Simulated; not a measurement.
Run report: GdRh, geometry relaxation (part 1 of 2)

System: GdRh (Pm-3m, 4 atoms in the cell).
Method: DFT, PBE, plane waves, PAW, spin-polarised.

The structure derives from an entry of the Crystallography Open Database. Figures and captions count atoms from 1; the log counts them from 0 in places.

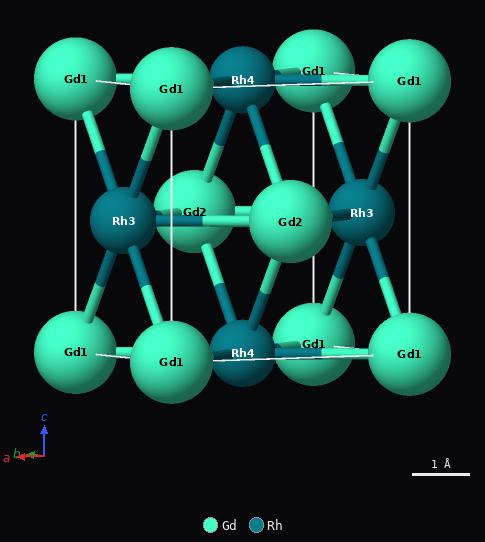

The structure as given in the input (ball-and-stick view of the cell of the calculation, seen at an oblique angle; atoms are numbered from 1 in the order of the input). Near neighbours in the crystal (not all of them lie inside the picture): Gd has 8 Rh at 2.94 Å; Rh has 8 Gd at 2.94 Å.

Input
```yaml
crystal:
  lattice:
    - [3.39918002, 0.0, 3.39918002]
    - [0.0, 3.39918002, 0.0]
    - [3.39918002, 0.0, -3.39918002]
  atoms:
    - { symbol: Gd, position: [0.0, 0.0, 0.0], spin: 6.9 }
    - { symbol: Gd, position: [0.5, 0.0, 0.5], spin: -6.9 }
    - { symbol: Rh, position: [0.0, 0.5, 0.5] }
    - { symbol: Rh, position: [0.5, 0.5, 0.0] }
kpoints:
  mp_grid: { grid: [4, 5, 4], shift: [0.5, 0.5, 0.5] }
magnetization:
  spin_polarized: true
scf:
  occupations: { method: fermi_dirac }
hamiltonian:
  pseudopotentials: { kind: paw }
  xc: pbe
basis:
  ecutwfc: 420
output:
  forces: true
  stress: true
  eigenvalues: true
  write_density: true
  write_potential: true
  elf: true
  volumetric_format: npy
relax:
  max_steps: 40
  cell: {}
```

Launched with:
```bash
dft run input.yaml --threads 1 --pin off --max-ram 2560MiB --backend cpu --events-out ev --progress --plain --runs-dir out
```

The program's output
```
Engine: dft, aarch64-unknown-linux-gnu
Pseudopotentials: kind: paw
Pseudopotential: Gd, paw, valence charge 18, recommended cutoff 420 eV (normal), Gd.paw
Pseudopotential: Rh, paw, valence charge 17, recommended cutoff 420 eV (normal), Rh.paw
Functional definition: PBE
  parameter kappa = 0.804
  parameter beta = 0.06672455060314922
  exchange = pbe_x(kappa = kappa, mu = beta*pi^2/3)
  correlation = pbe_c(beta = beta)
Crystal: 4 atoms, lattice volume = 78.551 Å³
Basis set: ecut = 420 eV, 1519 PW (Γ), exchange–correlation on 72×48×72 points (8 copies of the dense FFT grid, shifted against one another)
Bands: 51, of which v1, the nominal top of the filled ones, is band 35 counted from 1 (34 counted from 0)
Symmetry: 16 space group operations
Space group: P4/mmm (ITA 123), of the structure as read, at distance tolerance 4.3e-5 Å
Magnetic group: BNS 123.349 (UNI 1009), of the structure as read, at distance tolerance 4.3e-5 Å
k-points: 9 of 80
Non-local potential: Gd, projectors of the file, l = 0: 3, l = 1: 2, l = 2: 2, l = 3: 3
Non-local potential: Rh, projectors of the file, l = 0: 3, l = 1: 2, l = 2: 2, l = 3: 1
PAW form: soft (Blöchl's): semilocal exchange-correlation on the pseudo side does not see the compensation charge
PAW one-centre angular grid: Gd, 590 points (default); XC on 64 Gauss nodes
PAW one-centre angular grid: Rh, 590 points (default); XC on 64 Gauss nodes
Initial density: superposition of atomic densities (chi_scale 0.1, normalization cell, long waves kept (reshape's long-wave potential 0.00 eV rms))
Starting moments: Σ|m| = 13.8 μB on 2 of 4 sites
Starting magnetic order: antiferromagnet; a translation exchanges its spin sublattices: spin-degenerate at every k-point
Initial wavefunctions: pseudopotential atomic-orbital guess
Functional: x = pbe(κ = 0.804, μ = 0.2195149727645171), c = pbe(β = 0.06672455060314922)
SCF iter   1: F=—  HF=-31486.871127 eV  |F-HF|=—  |Δ(HF+E_count)|=         —  Δρ=1.56e-1 (↑1.56e-1 ↓1.56e-1)  dr2=1.31e2  dr2_m=4.57e-2  M=0.000 μB ∫|m|=13.948 μB  β_m=0.30  ethr=3.10e-3  ⟨swp⟩=5.3  Hψ=1519  notcnv=0  defer=9
Mixer restart at iter 1: flushing history
preconditioner: auto → Kerker (q_TF=auto, 2.676 Å⁻¹)  [metal: Δε(μ)=0.191 eV  Ē_g=9.581 eV  σ=0.100 eV  W_gap=0.38  n_scr=30 (ndim 8)  ℏωp=29.6 eV  f_vac=0.000  D(μ)=3.18/eV (n_scr^D=30)]
spin=Collinear: Kerker preconditioning applied to the charge; magnetization (m = ρ↑ − ρ↓) channel mixes plain (no charge-response kernel on spin).
SCF iter   2: F=—  HF=-31472.341653 eV  |F-HF|=—  |Δ(HF+E_count)|=    1.45e1  Δρ=1.93e-2 (↑1.93e-2 ↓1.93e-2)  dr2=8.29e-1  dr2_m=9.77e-2  M=0.000 μB ∫|m|=13.811 μB  β_m=0.31  ethr=3.10e-3  ⟨swp⟩=4.0  Hψ=1186  notcnv=0
SCF iter   3: F=—  HF=-31472.411399 eV  |F-HF|=—  |Δ(HF+E_count)|=   6.97e-2  Δρ=1.47e-2 (↑1.47e-2 ↓1.47e-2)  dr2=1.07e-1  dr2_m=9.04e-2  M=0.000 μB ∫|m|=13.835 μB  β_m=0.65  ethr=1.18e-3  ⟨swp⟩=2.9  Hψ=833  notcnv=0  defer=7
SCF iter   4: F=—  HF=-31472.828764 eV  |F-HF|=—  |Δ(HF+E_count)|=   4.17e-1  Δρ=1.13e-2 (↑1.13e-2 ↓1.13e-2)  dr2=2.40e-1  dr2_m=3.49e-2  M=0.000 μB ∫|m|=13.955 μB  β_m=0.83  ethr=1.52e-4  ⟨swp⟩=2.6  Hψ=983  notcnv=0  defer=7
SCF iter   5: F=—  HF=-31473.147458 eV  |F-HF|=—  |Δ(HF+E_count)|=   3.19e-1  Δρ=4.99e-3 (↑4.99e-3 ↓4.99e-3)  dr2=5.00e-2  dr2_m=1.09e-2  M=0.000 μB ∫|m|=14.107 μB  β_m=0.91  ethr=1.52e-4  ⟨swp⟩=3.0  Hψ=905  notcnv=0  defer=7
SCF iter   6: F=—  HF=-31473.143131 eV  |F-HF|=—  |Δ(HF+E_count)|=   4.33e-3  Δρ=1.90e-3 (↑1.90e-3 ↓1.90e-3)  dr2=3.54e-3  dr2_m=7.17e-4  M=0.000 μB ∫|m|=14.195 μB  β_m=0.86  ethr=7.14e-5  ⟨swp⟩=2.0  Hψ=911  notcnv=0  defer=7
SCF iter   7: F=—  HF=-31473.151742 eV  |F-HF|=—  |Δ(HF+E_count)|=   8.61e-3  Δρ=4.55e-4 (↑4.55e-4 ↓4.55e-4)  dr2=1.19e-3  dr2_m=3.46e-6  M=0.000 μB ∫|m|=14.173 μB  β_m=0.93  ethr=5.06e-6  ⟨swp⟩=2.0  Hψ=846  notcnv=0  defer=7
SCF iter   8: F=—  HF=-31473.151738 eV  |F-HF|=—  |Δ(HF+E_count)|=   4.23e-6  Δρ=2.24e-4 (↑2.24e-4 ↓2.24e-4)  dr2=2.15e-4  dr2_m=6.27e-6  M=0.000 μB ∫|m|=14.166 μB  β_m=0.97  ethr=1.70e-6  ⟨swp⟩=2.0  Hψ=477  notcnv=0  defer=7
SCF iter   9: F=—  HF=-31473.151700 eV  |F-HF|=—  |Δ(HF+E_count)|=   3.77e-5  Δρ=6.77e-5 (↑6.77e-5 ↓6.77e-5)  dr2=2.41e-5  dr2_m=4.54e-7  M=0.000 μB ∫|m|=14.167 μB  β_m=0.98  ethr=3.07e-7  ⟨swp⟩=2.6  Hψ=756  notcnv=0  defer=7
SCF iter  10: F=—  HF=-31473.151723 eV  |F-HF|=—  |Δ(HF+E_count)|=   2.24e-5  Δρ=1.33e-5 (↑1.33e-5 ↓1.33e-5)  dr2=7.84e-7  dr2_m=9.78e-10  M=0.000 μB ∫|m|=14.168 μB  β_m=0.99  ethr=3.45e-8  ⟨swp⟩=2.0  Hψ=704  notcnv=0  defer=7
SCF iter  11: F=—  HF=-31473.151722 eV  |F-HF|=—  |Δ(HF+E_count)|=   7.48e-8  Δρ=5.93e-6 (↑5.93e-6 ↓5.93e-6)  dr2=1.22e-7  dr2_m=4.74e-9  M=0.000 μB ∫|m|=14.168 μB  β_m=0.96  ethr=1.12e-9  ⟨swp⟩=2.0  Hψ=690  notcnv=0  defer=7
SCF iter  12: F=-31473.151722 eV  HF=-31473.151722 eV  |F-HF|=1.16e-8  |Δ(HF+E_count)|=   1.88e-8  Δρ=2.61e-6 (↑2.61e-6 ↓2.61e-6)  dr2=1.55e-8  dr2_m=1.79e-9  M=0.000 μB ∫|m|=14.168 μB  ethr=1.43e-10  ⟨swp⟩=10.8  Hψ=3007  notcnv=0
SCF 1 converged in 12 iterations: F = -31473.151722 eV  dr2 = 1.55e-8
  greatest PAW one-centre occupation: 1.000 electrons in one spin orbital (limit 2), on the Rh atom at site 3 (counted from 0), in its partial waves of l = 0
relax step   1: F+E_penalty+E_count = -31473.15172248 eV  Δ(F+E_penalty+E_count) = +0.000e0 eV  max|allowed force component| = 1.874e-29 eV/Å  Δτ_max = 0.0000 Å  P = +6.499 GPa  Ω = 78.551 Å³  (12 SCF iters, dr2 threshold 1.00e-7 eV, accepted)
Crystal: 4 atoms, lattice volume = 90.244 Å³
Basis set: ecut = 420 eV, 1767 PW (Γ), exchange–correlation on 72×48×72 points (8 copies of the dense FFT grid, shifted against one another)
Initial density: handed on by an earlier stage of this run
Starting moments: Σ|m| = 13.8 μB on 2 of 4 sites; this step starts from the density that it was given
Initial wavefunctions: those handed on with the density
SCF iter   1: F=—  HF=-31473.178255 eV  |F-HF|=—  |Δ(HF+E_count)|=         —  Δρ=2.88e-2 (↑2.88e-2 ↓2.88e-2)  dr2=2.26e0  dr2_m=3.76e-1  M=0.000 μB ∫|m|=14.093 μB  β_m=0.30  ethr=3.10e-3  ⟨swp⟩=8.3  Hψ=2100  notcnv=0
preconditioner: auto → Kerker (q_TF=auto, 2.615 Å⁻¹)  [metal: Δε(μ)=0.070 eV  Ē_g=9.273 eV  σ=0.100 eV  W_gap=0.17  n_scr=30 (ndim 8)  ℏωp=27.6 eV  f_vac=0.000  D(μ)=4.24/eV (n_scr^D=38)]
spin=Collinear: Kerker preconditioning applied to the charge; magnetization (m = ρ↑ − ρ↓) channel mixes plain (no charge-response kernel on spin).
SCF iter   2: F=—  HF=-31472.982100 eV  |F-HF|=—  |Δ(HF+E_count)|=   1.96e-1  Δρ=1.68e-2 (↑1.68e-2 ↓1.68e-2)  dr2=8.77e-2  dr2_m=2.17e-1  M=0.000 μB ∫|m|=14.128 μB  β_m=0.36  ethr=3.10e-3  ⟨swp⟩=2.0  Hψ=638  notcnv=0  defer=7
SCF iter   3: F=—  HF=-31473.027855 eV  |F-HF|=—  |Δ(HF+E_count)|=   4.58e-2  Δρ=1.01e-2 (↑1.01e-2 ↓1.01e-2)  dr2=1.56e-2  dr2_m=7.73e-2  M=0.000 μB ∫|m|=14.149 μB  β_m=0.60  ethr=1.25e-4  ⟨swp⟩=2.0  Hψ=823  notcnv=0  defer=7
SCF iter   4: F=—  HF=-31473.070863 eV  |F-HF|=—  |Δ(HF+E_count)|=   4.30e-2  Δρ=2.11e-3 (↑2.11e-3 ↓2.11e-3)  dr2=1.63e-2  dr2_m=8.33e-4  M=0.000 μB ∫|m|=14.189 μB  β_m=0.47  ethr=2.23e-5  ⟨swp⟩=3.0  Hψ=1144  notcnv=0  defer=7
SCF iter   5: F=—  HF=-31473.064233 eV  |F-HF|=—  |Δ(HF+E_count)|=   6.63e-3  Δρ=7.38e-4 (↑7.38e-4 ↓7.38e-4)  dr2=1.25e-3  dr2_m=1.28e-4  M=0.000 μB ∫|m|=14.192 μB  β_m=0.74  ethr=2.23e-5  ⟨swp⟩=2.2  Hψ=833  notcnv=0  defer=3
SCF iter   6: F=—  HF=-31473.064358 eV  |F-HF|=—  |Δ(HF+E_count)|=   1.25e-4  Δρ=2.64e-4 (↑2.64e-4 ↓2.64e-4)  dr2=1.40e-4  dr2_m=1.27e-5  M=0.000 μB ∫|m|=14.201 μB  β_m=0.87  ethr=1.79e-6  ⟨swp⟩=3.0  Hψ=886  notcnv=0  defer=3
SCF iter   7: F=—  HF=-31473.064156 eV  |F-HF|=—  |Δ(HF+E_count)|=   2.02e-4  Δρ=5.83e-5 (↑5.83e-5 ↓5.83e-5)  dr2=9.52e-6  dr2_m=1.44e-6  M=0.000 μB ∫|m|=14.205 μB  β_m=0.93  ethr=1.99e-7  ⟨swp⟩=3.0  Hψ=922  notcnv=0  defer=3
SCF iter   8: F=—  HF=-31473.064158 eV  |F-HF|=—  |Δ(HF+E_count)|=   2.10e-6  Δρ=2.43e-5 (↑2.43e-5 ↓2.43e-5)  dr2=5.35e-7  dr2_m=3.04e-7  M=0.000 μB ∫|m|=14.208 μB  β_m=0.97  ethr=1.36e-8  ⟨swp⟩=2.0  Hψ=730  notcnv=0  defer=3
SCF iter   9: F=—  HF=-31473.064153 eV  |F-HF|=—  |Δ(HF+E_count)|=   5.45e-6  Δρ=3.86e-6 (↑3.86e-6 ↓3.86e-6)  dr2=5.99e-8  dr2_m=8.42e-10  M=0.000 μB ∫|m|=14.209 μB  β_m=0.98  ethr=7.65e-10  ⟨swp⟩=3.0  Hψ=987  notcnv=0  defer=3
SCF iter  10: F=-31473.064153 eV  HF=-31473.064153 eV  |F-HF|=1.43e-8  |Δ(HF+E_count)|=   1.30e-8  Δρ=3.45e-6 (↑3.45e-6 ↓3.45e-6)  dr2=2.10e-8  dr2_m=5.01e-9  M=0.000 μB ∫|m|=14.208 μB  ethr=8.55e-11  ⟨swp⟩=12.8  Hψ=3823  notcnv=0
SCF 2 converged in 10 iterations: F = -31473.064153 eV  dr2 = 2.10e-8
[... from here on the iterations of each SCF are left out, up to the last one ...]
relax step   2: F+E_penalty+E_count = -31473.06415271 eV  Δ(F+E_penalty+E_count) = +8.757e-2 eV  max|allowed force component| = 2.919e-29 eV/Å  Δτ_max = 0.0000 Å  P = -7.128 GPa  Ω = 90.244 Å³  energy of the carried Pulay correction = -4.172e-3 eV  (10 SCF iters, dr2 threshold 4.00e-7 eV, rejected (line search))
Crystal: 4 atoms, lattice volume = 83.724 Å³
Basis set: ecut = 420 eV, 1639 PW (Γ), exchange–correlation on 72×48×72 points (8 copies of the dense FFT grid, shifted against one another)
preconditioner: auto → Kerker (q_TF=auto, 2.648 Å⁻¹)  [metal: Δε(μ)=0.072 eV  Ē_g=9.415 eV  σ=0.100 eV  W_gap=0.18  n_scr=30 (ndim 8)  ℏωp=28.7 eV  f_vac=0.000  D(μ)=4.00/eV (n_scr^D=38)]
spin=Collinear: Kerker preconditioning applied to the charge; magnetization (m = ρ↑ − ρ↓) channel mixes plain (no charge-response kernel on spin).
SCF 3 converged in 12 iterations: F = -31473.235942 eV  dr2 = 9.41e-13
relax step   3: F+E_penalty+E_count = -31473.23594190 eV  Δ(F+E_penalty+E_count) = -8.422e-2 eV  max|allowed force component| = 6.390e-29 eV/Å  Δτ_max = 0.0000 Å  P = -0.780 GPa  Ω = 83.724 Å³  energy of the carried Pulay correction = -1.919e-3 eV  (12 SCF iters, accepted)
Crystal: 4 atoms, lattice volume = 83.142 Å³
Basis set: ecut = 420 eV, 1623 PW (Γ), exchange–correlation on 72×48×72 points (8 copies of the dense FFT grid, shifted against one another)
preconditioner: auto → Kerker (q_TF=auto, 2.651 Å⁻¹)  [metal: Δε(μ)=0.069 eV  Ē_g=9.422 eV  σ=0.100 eV  W_gap=0.17  n_scr=30 (ndim 8)  ℏωp=28.8 eV  f_vac=0.000  D(μ)=3.92/eV (n_scr^D=38)]
spin=Collinear: Kerker preconditioning applied to the charge; magnetization (m = ρ↑ − ρ↓) channel mixes plain (no charge-response kernel on spin).
SCF 4 converged in 7 iterations: F = -31473.238035 eV  dr2 = 1.22e-7
relax step   4: F+E_penalty+E_count = -31473.23803515 eV  Δ(F+E_penalty+E_count) = -2.093e-3 eV  max|allowed force component| = 1.410e-28 eV/Å  Δτ_max = 0.0000 Å  P = -0.086 GPa  Ω = 83.142 Å³  energy of the carried Pulay correction = -1.707e-3 eV  (7 SCF iters, dr2 threshold 4.00e-7 eV, accepted)
Crystal: 4 atoms, lattice volume = 82.854 Å³
Basis set: ecut = 420 eV, 1615 PW (Γ), exchange–correlation on 72×48×72 points (8 copies of the dense FFT grid, shifted against one another)
preconditioner: auto → Kerker (q_TF=auto, 2.653 Å⁻¹)  [metal: Δε(μ)=0.133 eV  Ē_g=9.433 eV  σ=0.100 eV  W_gap=0.31  n_scr=30 (ndim 8)  ℏωp=28.8 eV  f_vac=0.000  D(μ)=3.67/eV (n_scr^D=30)]
spin=Collinear: Kerker preconditioning applied to the charge; magnetization (m = ρ↑ − ρ↓) channel mixes plain (no charge-response kernel on spin).
SCF 5 converged in 7 iterations: F = -31473.240043 eV  dr2 = 7.03e-9
relax step   5: F+E_penalty+E_count = -31473.24004307 eV  Δ(F+E_penalty+E_count) = -2.008e-3 eV  max|allowed force component| = 4.970e-29 eV/Å  Δτ_max = 0.0000 Å  P = +0.235 GPa  Ω = 82.854 Å³  energy of the carried Pulay correction = -1.598e-3 eV  (7 SCF iters, dr2 threshold 2.92e-7 eV, accepted)
Crystal: 4 atoms, lattice volume = 82.643 Å³
preconditioner: auto → Kerker (q_TF=auto, 2.654 Å⁻¹)  [metal: Δε(μ)=0.139 eV  Ē_g=9.456 eV  σ=0.100 eV  W_gap=0.33  n_scr=30 (ndim 8)  ℏωp=28.9 eV  f_vac=0.000  D(μ)=3.10/eV (n_scr^D=30)]
spin=Collinear: Kerker preconditioning applied to the charge; magnetization (m = ρ↑ − ρ↓) channel mixes plain (no charge-response kernel on spin).
SCF 6 converged in 7 iterations: F = -31473.245125 eV  dr2 = 1.53e-8
relax step   6: F+E_penalty+E_count = -31473.24512514 eV  Δ(F+E_penalty+E_count) = -5.082e-3 eV  max|allowed force component| = 2.071e-29 eV/Å  Δτ_max = 0.0000 Å  P = +0.419 GPa  Ω = 82.643 Å³  energy of the carried Pulay correction = -1.514e-3 eV  (7 SCF iters, dr2 threshold 4.00e-7 eV, accepted)
Crystal: 4 atoms, lattice volume = 82.448 Å³
Basis set: ecut = 420 eV, 1607 PW (Γ), exchange–correlation on 72×48×72 points (8 copies of the dense FFT grid, shifted against one another)
preconditioner: auto → Kerker (q_TF=auto, 2.655 Å⁻¹)  [metal: Δε(μ)=0.070 eV  Ē_g=9.462 eV  σ=0.100 eV  W_gap=0.17  n_scr=30 (ndim 8)  ℏωp=28.9 eV  f_vac=0.000  D(μ)=2.42/eV (n_scr^D=18)]
spin=Collinear: Kerker preconditioning applied to the charge; magnetization (m = ρ↑ − ρ↓) channel mixes plain (no charge-response kernel on spin).
SCF 7 converged in 7 iterations: F = -31473.250132 eV  dr2 = 5.11e-8
relax step   7: F+E_penalty+E_count = -31473.25013225 eV  Δ(F+E_penalty+E_count) = -5.007e-3 eV  max|allowed force component| = 4.792e-29 eV/Å  Δτ_max = 0.0000 Å  P = +0.545 GPa  Ω = 82.448 Å³  energy of the carried Pulay correction = -1.433e-3 eV  (7 SCF iters, dr2 threshold 4.00e-7 eV, accepted)
Crystal: 4 atoms, lattice volume = 82.851 Å³
preconditioner: auto → Kerker (q_TF=auto, 2.653 Å⁻¹)  [metal: Δε(μ)=0.217 eV  Ē_g=9.436 eV  σ=0.100 eV  W_gap=0.41  n_scr=30 (ndim 8)  ℏωp=28.8 eV  f_vac=0.000  D(μ)=2.27/eV (n_scr^D=10)]
spin=Collinear: Kerker preconditioning applied to the charge; magnetization (m = ρ↑ − ρ↓) channel mixes plain (no charge-response kernel on spin).
SCF 8 converged in 7 iterations: F = -31473.250736 eV  dr2 = 6.57e-9
relax step   8: F+E_penalty+E_count = -31473.25073608 eV  Δ(F+E_penalty+E_count) = -6.038e-4 eV  max|allowed force component| = 3.279e-30 eV/Å  Δτ_max = 0.0000 Å  P = -0.013 GPa  Ω = 82.851 Å³  energy of the carried Pulay correction = -1.576e-3 eV  (7 SCF iters, dr2 threshold 4.00e-7 eV, accepted)
Crystal: 4 atoms, lattice volume = 82.856 Å³
preconditioner: auto → Kerker (q_TF=auto, 2.653 Å⁻¹)  [metal: Δε(μ)=0.051 eV  Ē_g=9.450 eV  σ=0.100 eV  W_gap=0.13  n_scr=30 (ndim 8)  ℏωp=28.8 eV  f_vac=0.000  D(μ)=2.35/eV (n_scr^D=10)]
spin=Collinear: Kerker preconditioning applied to the charge; magnetization (m = ρ↑ − ρ↓) channel mixes plain (no charge-response kernel on spin).
SCF 9 converged in 6 iterations: F = -31473.250909 eV  dr2 = 1.53e-8
relax step   9: F+E_penalty+E_count = -31473.25090906 eV  Δ(F+E_penalty+E_count) = -1.730e-4 eV  max|allowed force component| = 9.979e-29 eV/Å  Δτ_max = 0.0000 Å  P = +0.002 GPa  Ω = 82.856 Å³  energy of the carried Pulay correction = -1.580e-3 eV  (6 SCF iters, dr2 threshold 7.47e-8 eV, accepted)
Initial wavefunctions: pseudopotential atomic-orbital guess (no wavefunctions were taken with the density)
iter 1 solved again at ethr=2.12e-8 eV; its pass at ethr=3.10e-3 eV (dr2=1.49e-5 eV) is discarded
SCF iter   1: F=—  HF=-31473.252094 eV  |F-HF|=—  |Δ(HF+E_count)|=         —  Δρ=2.71e-4 (↑2.71e-4 ↓2.71e-4)  dr2=5.95e-6  dr2_m=1.22e-6  M=0.000 μB ∫|m|=14.210 μB  β_m=0.65  ethr=2.12e-8  ⟨swp⟩=4.2  Hψ=3156  notcnv=0
preconditioner: auto → Kerker (q_TF=auto, 2.653 Å⁻¹)  [metal: Δε(μ)=0.051 eV  Ē_g=9.450 eV  σ=0.100 eV  W_gap=0.12  n_scr=30 (ndim 8)  ℏωp=28.8 eV  f_vac=0.000  D(μ)=2.35/eV (n_scr^D=10)]
spin=Collinear: Kerker preconditioning applied to the charge; magnetization (m = ρ↑ − ρ↓) channel mixes plain (no charge-response kernel on spin).
SCF iter   2: F=—  HF=-31473.252828 eV  |F-HF|=—  |Δ(HF+E_count)|=   7.34e-4  Δρ=9.89e-5 (↑9.89e-5 ↓9.89e-5)  dr2=1.35e-6  dr2_m=1.89e-7  M=0.000 μB ∫|m|=14.210 μB  β_m=0.59  ethr=8.50e-9  ⟨swp⟩=2.0  Hψ=600  notcnv=0
SCF iter   3: F=—  HF=-31473.252932 eV  |F-HF|=—  |Δ(HF+E_count)|=   1.04e-4  Δρ=2.23e-5 (↑2.23e-5 ↓2.23e-5)  dr2=1.36e-7  dr2_m=1.59e-8  M=0.000 μB ∫|m|=14.210 μB  β_m=0.55  ethr=1.93e-9  ⟨swp⟩=2.0  Hψ=701  notcnv=0
SCF iter   4: F=—  HF=-31473.252938 eV  |F-HF|=—  |Δ(HF+E_count)|=   5.15e-6  Δρ=3.87e-6 (↑3.87e-6 ↓3.87e-6)  dr2=3.25e-8  dr2_m=6.49e-10  M=0.000 μB ∫|m|=14.210 μB  β_m=0.62  ethr=1.94e-10  ⟨swp⟩=2.0  Hψ=786  notcnv=0
SCF iter   5: F=—  HF=-31473.252938 eV  |F-HF|=—  |Δ(HF+E_count)|=   1.21e-8  Δρ=2.13e-6 (↑2.13e-6 ↓2.13e-6)  dr2=7.31e-9  dr2_m=8.09e-11  M=0.000 μB ∫|m|=14.210 μB  β_m=0.63  ethr=4.65e-11  ⟨swp⟩=2.9  Hψ=769  notcnv=0
SCF iter   6: F=—  HF=-31473.252938 eV  |F-HF|=—  |Δ(HF+E_count)|=   2.85e-8  Δρ=6.01e-7 (↑6.01e-7 ↓6.01e-7)  dr2=6.89e-10  dr2_m=2.40e-11  M=0.000 μB ∫|m|=14.210 μB  β_m=0.82  ethr=1.04e-11  ⟨swp⟩=2.1  Hψ=669  notcnv=0
SCF iter   7: F=—  HF=-31473.252967 eV  |F-HF|=—  |Δ(HF+E_count)|=   2.89e-5  Δρ=4.15e-7 (↑4.15e-7 ↓4.15e-7)  dr2=1.78e-10  dr2_m=3.95e-11  M=0.000 μB ∫|m|=14.210 μB  β_m=0.91  ethr=1.00e-12  ⟨swp⟩=2.0  Hψ=788  notcnv=0
SCF iter   8: F=—  HF=-31473.252967 eV  |F-HF|=—  |Δ(HF+E_count)|=  6.18e-10  Δρ=1.27e-7 (↑1.27e-7 ↓1.27e-7)  dr2=1.86e-11  dr2_m=6.36e-12  M=0.000 μB ∫|m|=14.210 μB  β_m=0.95  ethr=1.00e-12  ⟨swp⟩=2.0  Hψ=626  notcnv=0
SCF iter   9: F=-31473.252967 eV  HF=-31473.252967 eV  |F-HF|=7.28e-12  |Δ(HF+E_count)|=  5.82e-11  Δρ=3.81e-8 (↑3.81e-8 ↓3.81e-8)  dr2=3.09e-12  dr2_m=5.17e-13  M=0.000 μB ∫|m|=14.210 μB  ethr=1.00e-12  ⟨swp⟩=5.0  Hψ=2139  notcnv=0
SCF 10 converged in 9 iterations: F = -31473.252967 eV  dr2 = 3.09e-12
relax step  10: F+E_penalty+E_count = -31473.25296653 eV  Δ(F+E_penalty+E_count) = -2.057e-3 eV  max|allowed force component| = 1.035e-28 eV/Å  Δτ_max = 0.0000 Å  P = +0.028 GPa  Ω = 82.856 Å³  stress off target by 3.66e-2 GPa  SCF on the basis re-selected at this cell (its energy is not comparable with the rows above)  (9 SCF iters)
```

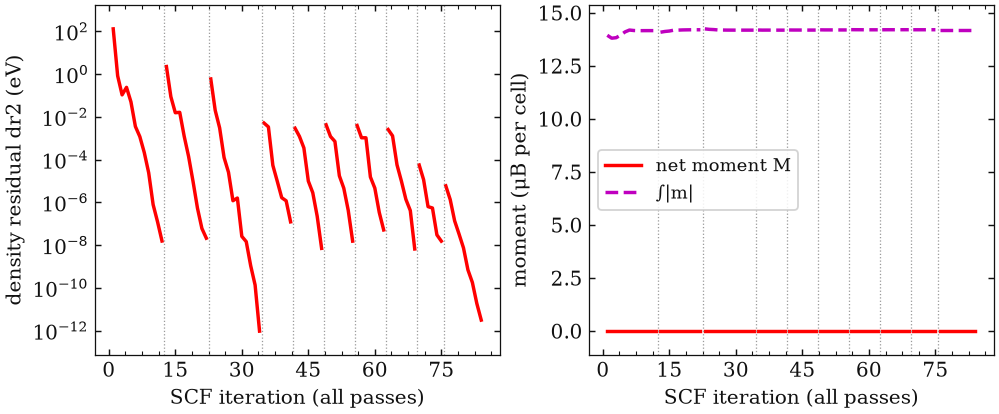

Convergence of the self-consistent field: density residual dr2 and magnetic moment against the SCF iteration. The dotted lines part the SCF passes of the relaxation: geometry steps, rejected trials and re-solves on a re-selected basis. The 10 passes take 6 to 12 iterations each, 84 in all. The net moment stays at 0.0 μB per cell.

The run behind this (4 atoms in its input) took 44 s of wall time on one thread of Arm Neoverse V1. The host was shared, and the program was a development build.
